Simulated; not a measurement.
**Nudged elastic band, with input and output: InSi8C8 (part 3 of 3)**

InSi8C8 (defect cell, 17 atoms in the cell); DFT PBE-D3(BJ), scalar-relativistic, plane waves, PAW, PAW set soft_1, spin-polarised; cutoff 420 eV, 2×2×2 k-mesh, Gaussian smearing of 0.05 eV, collinear spins. The structure derives from an entry of the Crystallography Open Database. The run did not end well. It belongs to a series of runs on one base structure; here: band between the two ends.

Geometry of the input (Å; fractional positions):
```
-3.0760  -5.3278  0.0000
4.6140  -2.6639  0.0000
0.0000  0.0000  5.0480
Si 0.4868  0.7280  0.0077
Si 0.5053  0.3516  0.3051
C  0.5162  0.7002  0.3710
C  0.4273  0.3964  0.9715
Si 0.2214  0.1656  0.0110
Si 0.2668  0.8454  0.4999
C  0.2653  0.1673  0.3821
C  0.2530  0.8621  0.8567
Si 0.0203  0.6878  0.0039
Si 0.0388  0.3517  0.4973
C  0.0234  0.6755  0.3726
C  0.0085  0.3629  0.8653
Si 0.8657  0.0914  0.0575
Si 0.7700  0.8333  0.5018
C  0.7742  0.1753  0.3828
C  0.7528  0.8212  0.8658
In 0.6761  0.3623  0.7381
```

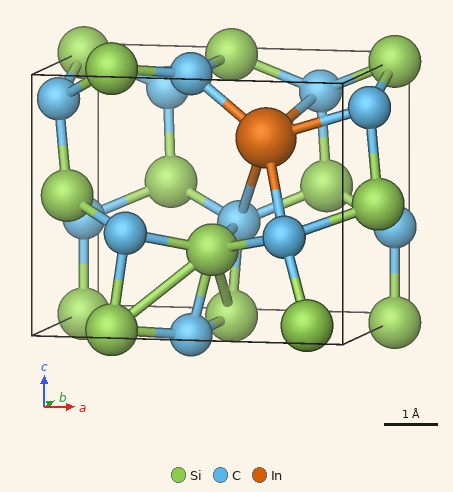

Figure 1. The starting structure (ball-and-stick view of the cell of the calculation, seen slightly off an axis).

Output, continued
```
  k-point 2 ↑: bands = ["-3.9570", "-3.7735", "-3.3411", "-3.1498", "-2.9666", "-2.7386", "-2.5283", "-1.1846", "-0.9435", "0.0265", "0.1736", "0.2553", "0.9747", "2.8125", "3.2588", "3.3592", "3.6122", "4.8877", "5.0652", "5.3917", "5.5594", "6.1060", "6.3301", "7.2892", "7.6446", "7.8748", "8.0935", "8.3973", "8.6342", "8.8958", "9.4318", "9.9490", "10.1276", "10.2465", "10.5291", "10.9628", "11.5162", "12.6201", "13.6727", "14.1949", "14.4944", "15.0256", "15.8779", "16.2083", "16.3824", "16.8050", "17.0244", "17.6342", "18.1438", "18.2806", "18.4060", "18.9317", "19.1923", "19.3942", "19.7391", "20.0642"]
  k-point 7 ↓: bands = ["-3.6394", "-3.2803", "-3.2265", "-2.9667", "-2.7904", "-2.1271", "-1.9255", "-1.7943", "-1.4566", "-1.3052", "-1.1668", "-1.1185", "-0.1972", "4.3161", "4.6593", "4.8913", "5.0801", "5.2456", "5.3493", "5.6282", "5.8582", "7.0375", "7.3404", "7.5870", "7.7969", "7.8735", "7.9935", "8.2303", "8.3422", "8.5060", "8.5749", "8.6567", "8.7858", "8.9861", "9.7256", "10.2147", "10.5427", "13.2814", "14.8308", "14.9801", "15.4886", "15.6434", "15.8572", "16.1581", "16.4158", "16.5030", "17.3731", "17.4041", "17.7050", "17.9994", "18.3007", "18.5065", "18.8884", "19.4859", "19.6987", "19.8620"]
End of that report.
this run last wrote the band of iteration 21 to [file]
Error: NEB band did not converge after 21 iterations: max|band force component| = 5.50e-1 eV/Å (threshold 3.0e-2); raise `neb.max_iterations` in a new run, which can start from the last band evaluated (`neb.initial_path`, with `crystal.atoms` and `neb.final_atoms` set to its first and last images), add images, or start from endpoints closer to local minima. Where this run's directory can be resumed (`checkpoint.write`), a resume goes on for up to `neb.max_iterations` more; to start a new run from the last band, take its images' positions from the `neb_iteration` event of iteration 21 (`data.images[].positions_ang`), in the event stream of the run that computed that iteration (not this run's, if it was resumed behind it). With `checkpoint.write`, `steps/00-neb/state/checkpoint.json` in the run directory holds the last saved band, under `neb.evaluated.images[].positions_ang` (a band under a hybrid functional on support functions is neither saved nor resumed: `neb.initial_path` says where its path is): check the last entry of `neb.iterations` there, which is earlier than 21 if that iteration was not saved or its write failed. If the band's step has no `state` directory and holds `state.next`, a write was cut short, and the file is under `state.next` instead (behind a loss of power it can be under `state.prev`)
this run wrote the band of iteration 21 to [file] as well, whether or not its events were kept: a new run's `neb.initial_path` can list its `images[].positions_ang`
a run's events are kept only if it was started with --events-out <file>, and are in that file
```

The last band as extended XYZ (Å, eV, eV/Å)
```
17
Lattice="-3.0760 -5.3278 0.0000 4.6140 -2.6639 0.0000 0.0000 0.0000 5.0480" Properties=species:S:1:pos:R:3:forces:R:3 image=0 energy=-12687.84737
Si    1.8613   -4.5329    0.0388   -0.0178  -0.0050   0.0058
Si    0.0681   -3.6287    1.5402   -0.0014  -0.0219  -0.0024
C     1.6431   -4.6155    1.8730    0.0044  -0.0036   0.0176
C     0.5149   -3.3325    4.9041    0.0061  -0.0030  -0.0012
Si    0.0828   -1.6207    0.0556   -0.0076   0.0177  -0.0095
Si    3.0800   -3.6738    2.5237    0.0108   0.0148  -0.0005
C    -0.0439   -1.8591    1.9287    0.0145   0.0099   0.0016
C     3.1997   -3.6445    4.3247    0.0109   0.0006  -0.0058
Si    3.1113   -1.9405    0.0198    0.0165   0.0127  -0.0005
Si    1.5034   -1.1436    2.5103    0.0059   0.0136  -0.0012
C     3.0449   -1.9240    1.8807   -0.0115   0.0144  -0.0027
C     1.6484   -1.0120    4.3682    0.0146   0.0039  -0.0056
Si   -2.2414   -4.8557    0.2901   -0.0099  -0.0094  -0.0057
Si    1.4762   -6.3222    2.5332   -0.0065  -0.0174   0.0067
C    -1.5724   -4.5918    1.9324   -0.0150  -0.0155   0.0163
C     1.4732   -6.1982    4.3706   -0.0046  -0.0014  -0.0080
In   -0.4078   -4.5671    3.7258   -0.0094  -0.0105  -0.0051
17
Lattice="-3.0760 -5.3278 0.0000 4.6140 -2.6639 0.0000 0.0000 0.0000 5.0480" Properties=species:S:1:pos:R:3:forces:R:3 image=1 energy=-12685.46861
Si    1.7575   -4.3251    0.0336    0.1536  -0.0145   0.0412
Si    0.0020   -3.6556    1.6519   -0.2040  -0.1860  -0.4059
C     1.6094   -4.5290    1.8508    0.1200  -0.0488  -0.0819
C     0.0568   -3.5805    4.8103    0.4185   0.1014   0.2758
Si   -0.0930   -1.8195   -0.0553   -0.0252   0.1212   0.1995
Si    3.0114   -3.6105    2.6022   -0.0265  -0.1677  -0.0203
C    -0.1838   -1.8433    1.8322    0.1066  -0.3626  -0.0334
C     3.1174   -3.4611    4.3966   -0.0579  -0.2587   0.1420
Si    3.4770   -2.0307    0.3759   -0.7325   0.5239  -0.1029
Si    1.2951   -1.1172    2.4724    0.1180   0.1266   0.0532
C     2.9676   -1.8593    2.0848    0.1002  -0.2439  -0.1202
C     1.2065   -0.8575    4.3146    0.2741  -0.2402  -0.0488
Si   -2.0300   -4.5919    0.1641   -0.0199  -0.4306   0.2736
Si    1.7375   -6.3192    2.3839   -0.2492  -0.0513   0.3690
C    -1.4639   -4.6873    1.9245   -0.1643   0.1272  -0.1605
C     1.9429   -5.9456    4.1844    0.3333   0.2807  -0.3596
In   -0.0570   -5.3984    3.7956   -0.1449   0.7234  -0.0209
17
Lattice="-3.0760 -5.3278 0.0000 4.6140 -2.6639 0.0000 0.0000 0.0000 5.0480" Properties=species:S:1:pos:R:3:forces:R:3 image=2 energy=-12687.37413
Si    1.5613   -4.2713   -0.0479    0.0835  -0.1354  -0.0144
Si    0.0073   -3.6052    2.4639    0.0423   0.0761  -0.4807
C     1.5013   -4.4361    1.7602    0.0637  -0.0363   0.0767
C    -0.0041   -3.6326    4.2993   -0.1138  -0.0437   0.2230
Si   -0.1092   -1.9388   -0.1057    0.0971   0.1476  -0.0381
Si    2.9800   -3.7048    2.6643    0.0559   0.0795  -0.2850
C    -0.1126   -1.8537    1.7717   -0.0259   0.1740  -0.0163
C     3.0670   -3.5437    4.4765   -0.0557   0.1045  -0.0198
Si    3.7441   -2.4020    0.6430    0.1145  -0.0718   0.3029
Si    1.3337   -0.8825    2.3217    0.0537  -0.2305  -0.0379
C     2.9844   -1.8877    2.1792   -0.1607   0.0838  -0.1713
C     0.9818   -0.6869    4.1313    0.1184  -0.0635   0.1684
Si   -1.8348   -4.3791   -0.0570    0.2198   0.1386  -0.0129
Si    1.6747   -6.2023    2.3125   -0.0209   0.0794  -0.1213
C    -1.4383   -4.4777    1.7484   -0.2647  -0.1386   0.0383
C     2.0015   -5.7562    4.0225   -0.2863   0.0431   0.2629
In   -0.0726   -6.1402    4.2405    0.0791  -0.2067   0.1255
17
Lattice="-3.0760 -5.3278 0.0000 4.6140 -2.6639 0.0000 0.0000 0.0000 5.0480" Properties=species:S:1:pos:R:3:forces:R:3 image=3 energy=-12686.80210
Si    1.5212   -4.3740    0.0435   -0.1628  -0.0977   0.0627
Si    0.0596   -3.6290    2.5322    0.1159   0.2185  -0.0967
C     1.5307   -4.4267    1.8593   -0.0740   0.0425  -0.0819
C     0.0063   -3.6716    4.3779    0.1891   0.2033   0.0473
Si   -0.1981   -1.9713    0.0006    0.1176   0.3151   0.0220
Si    2.9565   -3.6332    2.6008    0.3501  -0.3039  -0.3533
C    -0.2368   -2.0146    1.8481    0.4820   0.1937  -0.1266
C     2.9584   -3.6408    4.4267    0.1324  -0.4374  -0.3905
Si    3.7512   -2.1983    0.1426   -0.0434   0.2494   0.1769
Si    0.6758   -0.5972    2.4662   -0.0771   0.5027   0.0712
C     3.7607   -2.1172    1.9349    0.0790   0.0936   0.1831
C     0.7561   -0.5452    4.4016    0.2024   0.0870  -0.1060
Si   -1.5442   -4.3831    0.0456    0.2046   0.2319   0.0251
Si    1.9628   -6.1178    2.4415   -0.2379   0.1908   0.2922
C    -1.3307   -4.5607    1.8400   -0.0716   0.4537  -0.0426
C     1.8199   -5.9769    4.3086   -0.3180  -0.2296   0.3377
In   -0.2722   -6.1121    3.5568   -0.8882  -1.7134  -0.0205
17
Lattice="-3.0760 -5.3278 0.0000 4.6140 -2.6639 0.0000 0.0000 0.0000 5.0480" Properties=species:S:1:pos:R:3:forces:R:3 image=4 energy=-12686.96952
Si    1.4630   -4.4379    0.0032   -0.0110  -0.0073  -0.1121
Si    0.1121   -3.5380    2.5122   -0.1555  -0.2498  -0.0127
C     1.5295   -4.4071    1.7995   -0.0334   0.0269   0.2909
C     0.0779   -3.5147    4.3587    0.0301  -0.1606  -0.0712
Si   -0.1030   -1.7771   -0.0147   -0.0025  -0.1608  -0.1583
Si    3.1539   -3.8954    2.4052   -0.0993   0.0127   0.2716
C     0.1342   -1.8782    1.7781   -0.2352   0.0091   0.2432
C     2.9711   -3.9848    4.2078    0.0721   0.6184   0.2513
Si    3.7688   -2.0590    0.3224   -0.1483   0.0944  -0.3585
Si    0.7533   -0.3066    2.4662    0.3178  -0.2659   0.0606
C     3.6830   -2.0790    2.0789    0.2493  -0.0955  -0.2764
C     0.9045   -0.4505    4.3203   -0.1977   0.2532   0.2429
Si   -1.4532   -4.2491   -0.0029   -0.1033  -0.1769  -0.1024
Si    1.7232   -6.0033    2.6286   -0.1062  -0.2580  -0.0244
C    -1.3997   -4.2266    1.8366   -0.0159  -0.1177   0.1422
C     1.6178   -6.0874    4.4635    0.0343  -0.1418  -0.3486
In   -0.8475   -7.2436    3.6656    0.4047   0.6196  -0.0380
17
Lattice="-3.0760 -5.3278 0.0000 4.6140 -2.6639 0.0000 0.0000 0.0000 5.0480" Properties=species:S:1:pos:R:3:forces:R:3 image=5 energy=-12687.45576
Si    1.4308   -4.5117   -0.0769   -0.1216  -0.0640  -0.1256
Si    0.0124   -3.5454    2.4329   -0.0262   0.0893   0.1953
C     1.5070   -4.3331    1.7185    0.0126  -0.0039   0.0803
C     0.0260   -3.5575    4.2912    0.0449   0.0355  -0.0940
Si   -0.1621   -1.7406   -0.1196    0.0357   0.1356  -0.0631
Si    3.1183   -3.6796    2.2279   -0.1379   0.0847   0.3483
C     0.0547   -1.8685    1.7282   -0.0200   0.0423   0.0335
C     2.9167   -4.1338    3.9975    0.0447   0.0527  -0.0234
Si    4.1053   -2.0500    0.8692    0.1313  -0.1545  -0.0347
Si    1.3743   -0.7077    2.3389    0.1135   0.0172   0.1289
C     3.0851   -1.3708    2.1457   -0.0866  -0.2769  -0.0490
C     1.0897   -0.6162    4.1796    0.1146  -0.0775  -0.1646
Si   -1.4826   -4.3497   -0.1246   -0.0024   0.0544  -0.0922
Si    1.6239   -5.9068    2.6966   -0.0219  -0.1351   0.0201
C    -1.6271   -4.2874    1.7778   -0.0666   0.0298  -0.0396
C     1.4906   -6.2444    4.5075    0.0233   0.2001  -0.1380
In   -0.5621   -7.4042    4.2413   -0.0374  -0.0299   0.0178
17
Lattice="-3.0760 -5.3278 0.0000 4.6140 -2.6639 0.0000 0.0000 0.0000 5.0480" Properties=species:S:1:pos:R:3:forces:R:3 image=6 energy=-12686.62308
Si    1.4512   -4.5396    0.0723    0.0059  -0.0430  -0.0277
Si    0.0409   -3.5506    2.5462   -0.0434   0.1095   0.0224
C     1.5508   -4.2986    1.8831   -0.0106   0.0510  -0.0183
C     0.0687   -3.5622    4.4037    0.0026  -0.0186  -0.0234
Si    0.0649   -1.7905    0.0145   -0.0643  -0.0289  -0.1044
Si    3.1449   -4.3844    2.7352   -0.0558   0.1816  -0.1774
C     0.0812   -1.7990    1.8429   -0.0126   0.0265  -0.0676
C     3.0469   -3.8618    4.5371   -0.0368  -0.2027  -0.0994
Si    3.7796   -2.1774    0.5364    0.2991  -0.2181   0.2551
Si    1.2339   -0.4735    2.2779    0.0556  -0.0693   0.0286
C     2.9290   -1.1927    1.7223   -0.0160  -0.0228  -0.0041
C     1.2210   -0.6553    4.1778   -0.1671   0.0704  -0.0608
Si   -1.5284   -4.3631   -0.0849    0.0172   0.0210  -0.0468
Si    1.4849   -6.0258    2.5130    0.0847   0.0436   0.0546
C    -1.5807   -4.1082    1.7750   -0.1085  -0.0119  -0.0449
C     1.4964   -6.2200    4.3695   -0.0286  -0.0520  -0.0118
In   -0.5725   -7.4735    3.5120    0.0786   0.1637   0.3259
17
Lattice="-3.0760 -5.3278 0.0000 4.6140 -2.6639 0.0000 0.0000 0.0000 5.0480" Properties=species:S:1:pos:R:3:forces:R:3 image=7 energy=-12686.82512
Si    1.5017   -4.4239    0.0910    0.0501   0.0656  -0.0088
Si   -0.0275   -3.7674    2.5051   -0.0679  -0.1117   0.0295
C     1.5603   -4.3561    1.9013    0.0205   0.0185  -0.0039
C     0.0051   -3.5271    4.3983   -0.0032   0.0000   0.0430
Si    0.1103   -1.7366    0.1113    0.0108   0.0124   0.0508
Si    3.3979   -4.6701    3.1227    0.0948  -0.1529   0.1302
C     0.1299   -1.7873    1.9234    0.0264   0.0737   0.0301
C     3.1045   -3.5472    4.6727    0.0401   0.1481   0.0668
Si    3.0992   -1.6321    0.0664   -0.3213   0.2396  -0.2103
Si    1.3586   -0.5141    2.4805    0.0835  -0.0362   0.1178
C     3.0111   -1.0878    1.7512    0.0187   0.0602   0.0055
C     1.5162   -0.8011    4.3517    0.1249  -0.0502   0.0789
Si   -1.5649   -4.3835   -0.0464   -0.0178  -0.0056   0.0190
Si    1.5080   -6.0394    2.5482   -0.0147  -0.0306   0.0455
C    -1.6945   -4.2258    1.7775   -0.0730  -0.0232  -0.0401
C     1.5222   -6.1679    4.3848    0.0438   0.0276   0.0174
In   -0.7134   -7.9778    2.7967   -0.0158  -0.2352  -0.3712
17
Lattice="-3.0760 -5.3278 0.0000 4.6140 -2.6639 0.0000 0.0000 0.0000 5.0480" Properties=species:S:1:pos:R:3:forces:R:3 image=8 energy=-12688.28664
Si    1.3325   -4.1791    0.1631    0.0002   0.0007  -0.0020
Si   -0.1314   -3.4121    2.4549   -0.0008  -0.0011   0.0024
C     1.3241   -4.3071    1.9173    0.0008  -0.0003   0.0015
C    -0.1081   -3.4036    4.4045    0.0002  -0.0012  -0.0006
Si    0.1724   -1.6025    0.0784    0.0006   0.0004  -0.0002
Si    3.0021   -5.0658    3.8942    0.0005  -0.0020   0.0003
C     0.2041   -1.7320    1.8357   -0.0015   0.0017   0.0000
C     3.0385   -3.4136    4.6721   -0.0012   0.0065   0.0022
Si    3.0405   -1.5837   -0.0411    0.0008  -0.0042   0.0013
Si    1.5263   -0.6910    2.4551    0.0000  -0.0008  -0.0005
C     3.0465   -1.2892    1.7329   -0.0019  -0.0022  -0.0022
C     1.5474   -0.7545    4.2946   -0.0009   0.0008  -0.0017
Si   -1.6147   -4.4493    0.0328    0.0003  -0.0025   0.0005
Si    1.4977   -6.0118    2.4112    0.0001  -0.0011   0.0014
C    -1.6643   -4.3002    1.8268   -0.0009   0.0005  -0.0011
C     1.5042   -6.0735    4.3698    0.0017   0.0021   0.0000
In    0.0188   -8.5449    2.3363    0.0020   0.0029  -0.0012
```

What the run reported

| quantity | value |
| --- | --- |
| outcome | not converged |
| barrier, forward (band not converged) | 2.379 eV |
| barrier, backward | 2.818 eV |
| hardware | 1 thread of Arm Neoverse V2, 24 GiB of memory available, shared host |
| wall time | 9.8 min |
| peak memory | 0.86 GiB |

The run did not converge: “NEB band did not converge after 21 iterations: max|band force component| = 5.50e-1 eV/Å (threshold 3.0e-2); raise `neb.max_iterations` in a new run, which can start from the last band evaluated (`neb.initial_path`, with `crystal.atoms` and `neb.final_atoms` set to its first and last images), add images, or start from endpoints closer to local minima …” Its last values are not results. Notes on the run: spin is on but no starting moments are given.
